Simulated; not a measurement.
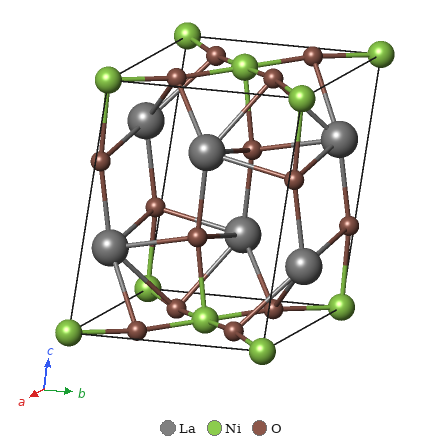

This ball-and-stick model is shown slightly off an axis. The edges of the cell (the run's own, in a reduced setting) are marked.

```
CELL_PARAMETERS angstrom
5.45785 0.00000 0.00000
0.00000 5.53557 0.00000
-2.72893 0.00000 6.26503
ATOMIC_POSITIONS crystal
La 0.36340 0.99010 0.72680
La 0.86340 0.50990 0.72680
La 0.63660 0.00990 0.27320
La 0.13660 0.49010 0.27320
Ni 0.00000 0.00000 0.00000
Ni 0.50000 0.50000 0.00000
O 0.24050 0.25000 0.98100
O 0.25950 0.75000 0.01900
O 0.75950 0.75000 0.01900
O 0.74050 0.25000 0.98100
O 0.17780 0.03970 0.35560
O 0.67780 0.46030 0.35560
O 0.82220 0.96030 0.64440
O 0.32220 0.53970 0.64440
```

Method used: unnamed code, DFT, PAW plane waves, PBE+U. It ran with 420 eV cutoff, k-points about 0.38 Å⁻¹ apart, Fermi-Dirac smearing of 0.1 eV, U_eff = 2.50 eV on Ni d, collinear spins.

Q: Predict the magnetic state of this cell.

A: In the lowest state found: antiferromagnetic (within this cell). Site moments: 1 Ni +1.5 μB and 1 Ni −1.5 μB. The net spin moment of the whole cell is 0.0 μB.

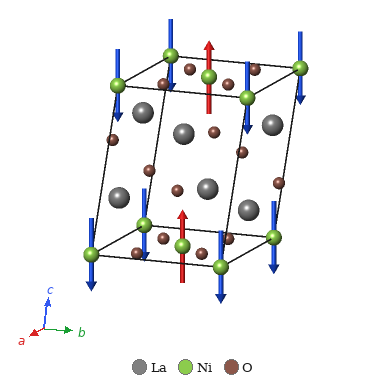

Arrows are the site magnetic moments above 0.25 μB (those induced on non-metal atoms are left out); longer means larger, and red and blue are up and down (without spin-orbit coupling the axis itself is arbitrary).

The picture shows a structure as deposited in the Crystallography Open Database, scaled to 100.4 % of the listed volume; the geometry isn't optimised. It went into a calculation with the program.

Cost: the run behind this (14 atoms in its input) took 3 min of wall time on 2 threads (processor not recorded). The program was a development build.
